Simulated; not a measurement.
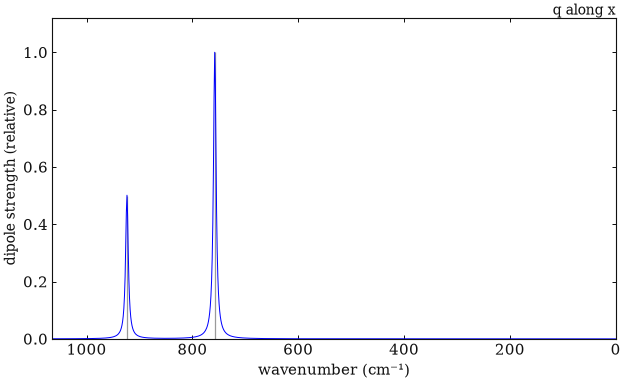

The plot gives the computed polar optical modes, transverse and longitudinal, approaching the zone centre along x for SiC, space group F-43m (No. 216). Lines are broadened by Lorentzians of 6.1 cm⁻¹ full width; the spectrum is scaled to its strongest line.

Structure:
```yaml
crystal:
  lattice:
    - [0.00000, 2.20437, 2.20437]
    - [2.20437, 0.00000, 2.20437]
    - [2.20437, 2.20437, 0.00000]
  atoms:
    - { symbol: Si, position: [0.00000, 0.00000, 0.00000] }
    - { symbol: C, position: [0.75000, 0.75000, 0.75000] }
```

How it was computed, with an electronic-structure code: optical phonons of an insulator on the approach to the zone centre along x, y and z with the field of polar modes, imaginary frequencies are negative; plane waves with PAW datasets. Level: PBE, no spin polarisation.

wave cutoff 420 eV; k mesh 12×12×12; occupations fixed; volume relative to the relaxed cell 1.02.

**Which of the stronger lines are transverse and which longitudinal?**

The transverse (TO, twofold) lines lie at 757.7 and the longitudinal (LO) ones at 923.7 cm⁻¹, the same along x, y and z by the cubic symmetry.

The computed values:

```
at  frequency (cm⁻¹)  degeneracy  dipole strength ((D/Å)²/amu)
 x             757.7           2                          39.6
 x             923.7           1                          19.8
```

Cost: the PBE phonon run behind this needed 25 s on one thread of Intel Xeon Platinum 8488C (Sapphire Rapids), with a peak memory of 0.61 GiB. The command was `dft run input.yaml --threads 1 --pin off --max-ram 3072MiB --backend cpu --events-out ev --progress --plain --runs-dir out`. The host was shared, and the program was a development build.
